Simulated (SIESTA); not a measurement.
**A series of single points on TiPt3**

System: TiPt3 (4 atoms in the cell).
Method: Kohn-Sham DFT of a periodic cell, PBEsol, PseudoDojo 0.4 standard, converted to PSML, no spin polarisation (SIESTA 5.4.2).

The 7 runs differ only in the geometry, by an even scaling of the cell at fixed fractional positions. The structure derives from an entry of the Crystallography Open Database.

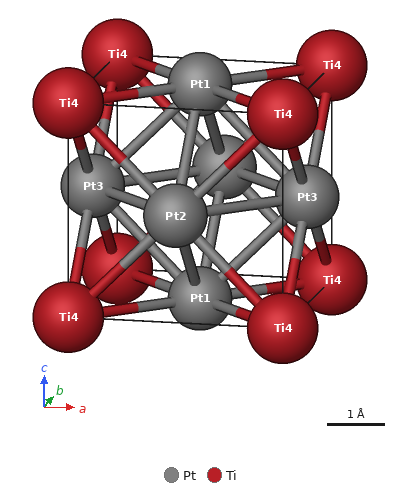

Figure 1. The structure of run 4 (ball-and-stick view of the cell of the calculation, seen slightly off an axis; atoms are numbered from 1 in the order of the input). An atom can appear more than once, as a periodic image.

**Input of run 4**
```
SystemName                      TiPt3
SystemLabel                     TiPt3
NumberOfSpecies                 2
NumberOfAtoms                   4
%block ChemicalSpeciesLabel
  1  78 Pt
  2  22 Ti
%endblock ChemicalSpeciesLabel

LatticeConstant                 1.0 Ang
%block LatticeVectors
     3.8970000000     0.0000000000     0.0000000000
     0.0000000000     3.8970000000     0.0000000000
     0.0000000000     0.0000000000     3.8970000000
%endblock LatticeVectors
AtomicCoordinatesFormat         Fractional
%block AtomicCoordinatesAndAtomicSpecies
     0.5000000000     0.5000000000     0.0000000000  1  Pt
     0.5000000000     0.0000000000     0.5000000000  1  Pt
     0.0000000000     0.5000000000     0.5000000000  1  Pt
     0.0000000000     0.0000000000     0.0000000000  2  Ti
%endblock AtomicCoordinatesAndAtomicSpecies

%block kgrid.MonkhorstPack
    7   0   0  0.0
    0   7   0  0.0
    0   0   7  0.0
%endblock kgrid.MonkhorstPack
XC.Functional                   GGA
XC.Authors                      PBEsol
PAO.BasisSize                   DZP
PAO.EnergyShift                 0.003 Ry
Mesh.Cutoff                     800 Ry
OccupationFunction              FD
ElectronicTemperature           0.05 eV
MaxSCFIterations                120
SCF.MustConverge                false
SCF.Mixer.Method                Pulay
SCF.Mixer.Weight                0.25
SCF.Mixer.History               8
SCF.DM.Tolerance                5.0e-05
SCF.H.Tolerance                 1.0e-03 eV
WriteForces                     true
Charge.Mulliken                 end
Charge.Hirshfeld                end
Charge.Voronoi                  end
SaveRho                         true
SaveElectrostaticPotential      true
%block PAO.Basis
  Pt 5
  n=5 0 2
    2.732 0.000
  n=6 0 2
    7.268 0.000
  n=5 1 2
    3.260 0.000
  n=6 1 1
    7.268
  n=5 2 2
    5.669 0.000
  Ti 5
  n=3 0 2
    3.151 0.000
  n=4 0 2
    8.703 0.000
  n=3 1 2
    3.568 0.000
  n=4 1 1
    8.703
  n=3 2 2
    6.267 0.000
%endblock PAO.Basis
```

Command:
```bash
siesta < TiPt3.fdf > TiPt3.out 2>&1
```

Run 2 has the same physical settings and fractional positions; its lattice vectors (Å) are:
```
   3.844331    0.000000    0.000000
   0.000000    3.844331    0.000000
   0.000000    0.000000    3.844331
```

**Results, with one run withheld**

| run | volume per atom (Å³) | free energy per atom, from the lowest run given (meV) | pressure (GPa) |
| --- | --- | --- | --- |
| 1 | 13.908 | 68.27 | 23.02 |
| 2 | 14.204 | ? | ? |
| 3 | 14.500 | 10.20 | 8.87 |
| 4 | 14.796 | 0.00 | 2.37 |
| 5 | 15.091 | 0.52 | −2.75 |
| 6 | 15.387 | 10.04 | −7.52 |
| 7 | 15.683 | 27.94 | −11.77 |

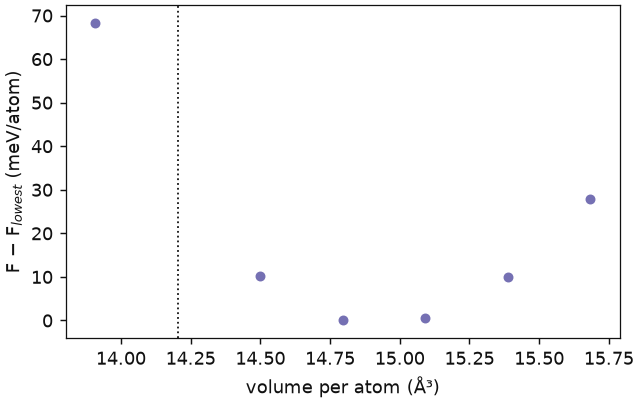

Figure 2. Free energy per atom of the runs given; the dotted line marks run 2.

What should run 2 give?

A cubic polynomial in V^(−2/3) (the Birch–Murnaghan form), fitted to the 6 runs given, misses them by at most 0.08 meV per atom. With x = V^(−2/3) − 0.16533 Å⁻², it reads F = −0.83007 + 845.54 x + 1.0533e+06 x² + 4.9349e+06 x³ (meV per atom). At run 2 it gives 32.39 meV per atom, and the run itself gives 32.76. The slope of the fit gives a pressure −dF/dV of 15.56 GPa there, and the run prints 15.62 GPa. The two needn't agree exactly: the fit is approximate, and the printed stress carries an error of its own. The fit has its minimum at 14.930 Å³ per atom, where V d²F/dV² gives 272 GPa: the bulk modulus at this level, since symmetry fixes the shape and the positions.

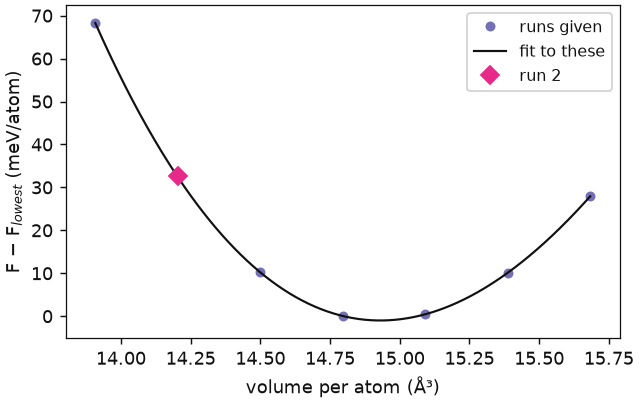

Figure 3. The fit and the withheld run.

**Some lines of the output (run 2)**
```
[...]
outcell: Cell volume (Ang**3)        :     56.8149
stepf: Fermi-Dirac step function
siesta: Etot    =    -12228.404586
siesta: FreeEng =    -12228.440715
        iscf     Eharris(eV)        E_KS(eV)     FreeEng(eV)     dDmax    Ef(eV) dHmax(eV)
siesta: E_KS(eV) =           -12273.4531
siesta: E_KS - E_eggbox =    -12273.4531
siesta: Etot    =    -12273.453075
siesta: FreeEng =    -12273.465462
siesta:         Fermi =      -3.681791
siesta: Cell volume =         56.814927 Ang**3
    Orbital volume contribution        =           4.249188 eV
```

Notes: Points of doubt noted for this run: mulliken charges of long orbitals. Spin–orbit coupling is left out, which matters for Pt. With a small basis of atomic orbitals these values can differ much from converged plane-wave results.

Timing: 7 timed runs behind this (PBEsol single point; inputs of 4 atoms) took 2.3 to 3.4 min of wall time each (median 2.8 min), on one thread of Arm Neoverse V2. The hosts were shared, so the times are rough.
